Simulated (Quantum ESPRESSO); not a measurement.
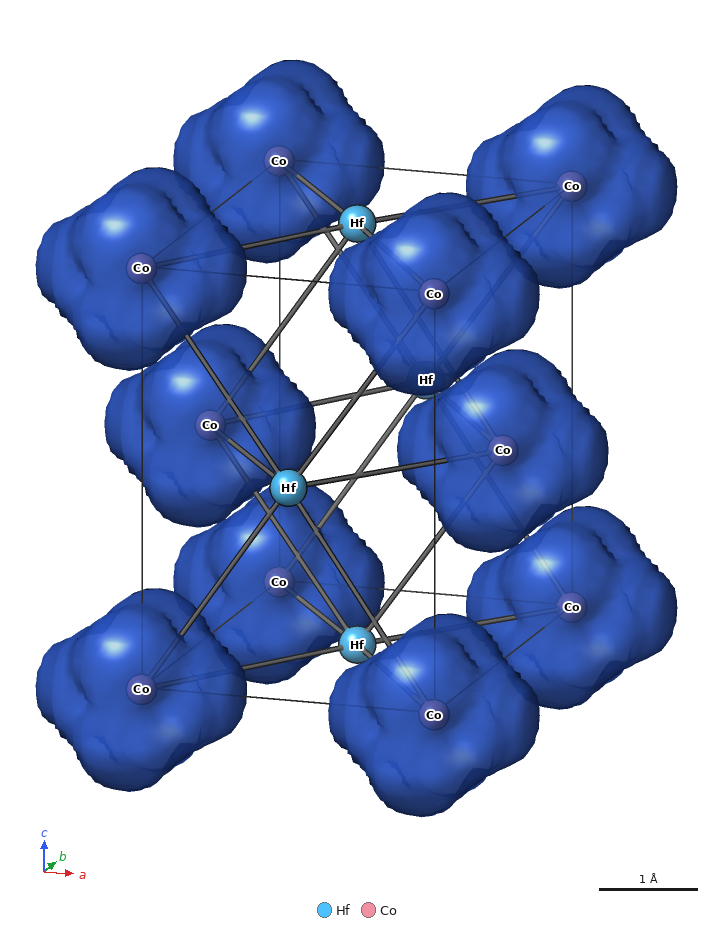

HfCo. Isosurface of the spin density at +0.03 e/Å³ (blue), seen slightly off an axis. Sticks mark near contacts.

Space group Cm (the symbol depends on the tolerance); spin-polarised.

These are results of Kohn-Sham DFT of a periodic cell, PBE, SSSP 1.3 efficiency PBE (Quantum ESPRESSO), not measurements.

In a pseudopotential calculation such maps are meaningful between the atoms, not at the nuclei.

```
CELL_PARAMETERS angstrom
0.00000 3.16400 0.00000
-3.16400 0.00000 3.16400
3.16400 0.00000 3.16400
ATOMIC_POSITIONS crystal
Hf 0.50000 0.50000 0.00475
Hf 0.50000 0.00000 0.50475
Co 0.99751 0.50026 0.49551
Co 0.99751 0.00026 0.99551
```

Which atoms carry the moments, and with what signs?

The largest spin moments sit on Co: +1.1 μB (×2) in one cell of 4 atoms, with smaller moments on other sites: Hf (up to −0.07 μB): parallel main moments, as the calculation's own cell holds one site of this kind. The cell of the calculation (2 atoms) carries 0.9 μB of net spin moment.

Run time: the PBE single point behind this (2 atoms in its input) took 11 min of wall time on one thread of Intel Xeon Platinum 8488C (Sapphire Rapids). The host was shared with other jobs, which can slow a run. The version of Quantum ESPRESSO was 7.5.
